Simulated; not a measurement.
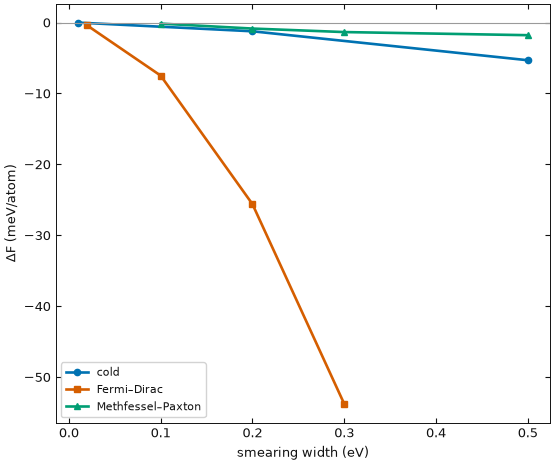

Free energy against smearing width for several smearing schemes.
TaO$_{2}$ (P4_2/mnm, 6 atoms in the cell); DFT PBEsol, scalar-relativistic, plane waves, PAW; cutoff 420 eV, 8×8×12 k-mesh.
ΔF is counted from the tetrahedron result.

Q: How far does each scheme shift the free energy at its largest width?

A: Cold smearing: −5.3 meV/atom at 0.5 eV. Fermi–Dirac smearing: −54 meV/atom at 0.3 eV. Methfessel–Paxton smearing: −1.8 meV/atom at 0.5 eV. Plain smearing lowers the free energy by a term of second order in the width; Methfessel–Paxton and cold smearing are built to cancel that term.

Timing: 12 timed runs behind this (PBEsol single point) took 18 to 25 s of wall time each (median 23 s), on one thread of Intel Xeon at 2.5 GHz (Skylake/Cascade Lake). Shared hosts; development build.
